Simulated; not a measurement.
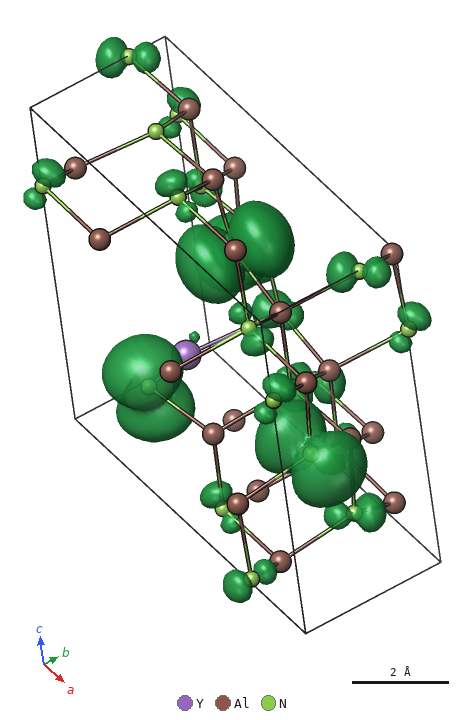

Figure. YAl14N16 (cell with a defect). Isosurfaces of the spin density at +0.03 (green) and −0.03 e/Å³ (red), seen slightly off an axis. Sticks mark near contacts.

Spin-polarised.

Computed with an electronic-structure code, DFT PBE, scalar-relativistic, plane waves, PAW.

The density is the valence pseudo-density of a PAW calculation; it isn't the true density close to the nuclei.

```
CELL_PARAMETERS angstrom
4.40317 -4.40317 -4.40317
-4.40317 -4.40317 4.40317
-4.40317 4.40317 -4.40317
ATOMIC_POSITIONS crystal
Y 0.25000 0.48589 0.26669
Al 0.25000 0.74891 0.99616
Al 0.00057 0.25087 0.74899
Al 0.25000 0.00482 0.74811
Al 0.99204 0.50995 0.50399
Al 0.99235 0.75049 0.24325
Al 0.74259 0.25095 0.99617
Al 0.99247 0.98099 0.98938
Al 0.74573 0.49466 0.74315
Al 0.75741 0.75836 0.50358
Al 0.50753 0.23852 0.24691
Al 0.75427 0.99893 0.24741
Al 0.49943 0.50030 0.99842
Al 0.50796 0.76791 0.76195
Al 0.50765 0.00814 0.50090
N 0.96931 0.25558 0.49796
N 0.96652 0.50040 0.24939
N 0.99471 0.73701 0.99142
N 0.75121 0.25429 0.75148
N 0.00470 0.00411 0.75106
N 0.73986 0.50101 0.49734
N 0.74879 0.75308 0.25027
N 0.49530 0.24941 0.99636
N 0.76014 0.01116 0.00748
N 0.53069 0.53628 0.77865
N 0.53348 0.78388 0.53287
N 0.25000 0.19654 0.23085
N 0.50529 0.99230 0.24671
N 0.25000 0.49916 0.98174
N 0.25000 0.75461 0.74814
N 0.25000 0.97150 0.49319
```

> Where is the spin, and how is it ordered?

The largest spin moments sit on N: +0.4 μB (×4) in one cell of 31 atoms: parallel moments (a ferromagnetic arrangement) in this solution. The cell of the calculation (31 atoms) carries 3.0 μB of net spin moment. Only one sign reaches the isovalue.

Timing: a run of the PBE relaxation behind this (31 atoms in its input) took 54 s of wall time on 4 threads of Arm Neoverse V2, with a peak memory of 1 GiB. The command was `dft run input.yaml --threads 4 --pin off --max-ram 8192MiB --backend cpu --events-out ev --progress --plain --runs-dir out`. The host was shared, so the time is rough. The program was a development build.
